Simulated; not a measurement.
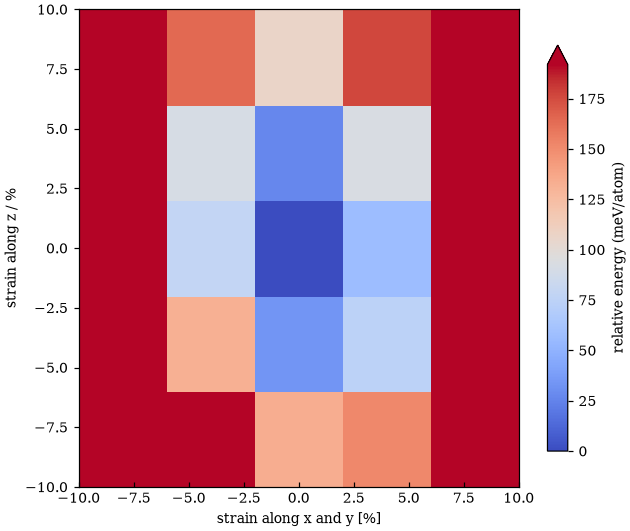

Energy landscape of C (Fd-3m, No. 227; 2 atoms in the cell). 
- The cell is strained homogeneously, by one strain along x and y and another along z, with fractional coordinates fixed (x, y and z along the cube axes).
- First axis: strain along x and y. Second axis: strain along z.
- Grid: 5 × 5 points.
- All energies are given in meV/atom relative to the lowest grid point.
- The reference cell is the one listed in the database, not relaxed at this level.
- Method: DFT PBE, scalar-relativistic, plane waves, PAW. Settings: cutoff 420 eV, k-mesh 12×12×12, gaussian smearing 0.05 eV, no spin polarisation.

Drawn: one coloured cell a grid point, one colour for all values above the top of the scale. 

Q: Summarise what can be read from the map.

A: The lowest grid point is at strain along x and y = 0 %, strain along z = 0 %. No other kind of well shows on this grid. The highest grid point, strain along x and y = −8 %, strain along z = −8 %, lies 572 meV/atom above the lowest. Round the minimum the valley is somewhat tilted: raising strain along x and y shifts the best value of strain along z downwards (coupling k₁₂/√(k₁₁k₂₂) about 0.2).
